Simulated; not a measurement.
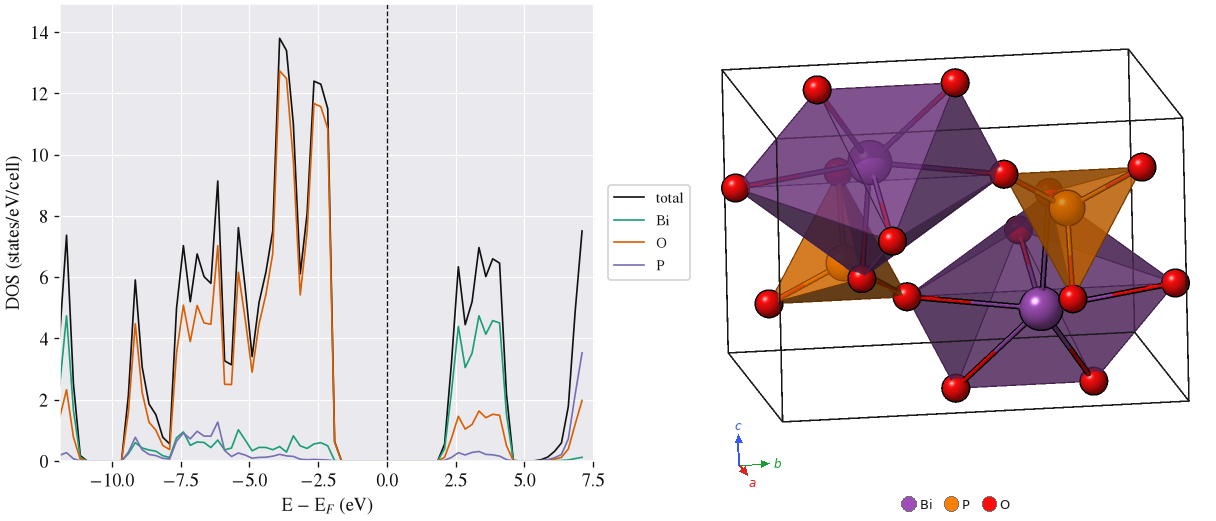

Write a caption that states what the plot shows.

Density of states of BiPO₄, space group P2_1/m (No. 11), 12 atoms in the cell, beside the structure. Level of theory: DFT with LDA, PAW plane waves, no spin polarisation, 5×4×6 k mesh, 420 eV cutoff, Gaussian smearing of 0.12 eV. Energies are counted from the Fermi level. The partial curves are projected on Löwdin-orthogonalised atomic shells.

There is a gap; over the k points computed it is 3.77 eV. By projected weight, the top eV of the valence band is O almost alone; the bottom eV of the conduction band is Bi (70 %) and O (25 %). The upper group of valence states starts about 7.5 eV under the valence-band top (which lies at −1.9 eV on this axis), with a gap beneath it; it holds about 48 electrons a cell.

The atoms aren't at rest in this cell (largest force 1.5 eV/Å), so the relaxed material can differ. The cell is at −9 GPa in this functional. Spin-orbit coupling is left out, which matters for Bi.

Timing: the run behind this (12 atoms in its input) took 3.1 min of wall time on one thread (processor not recorded). The program was a development build.
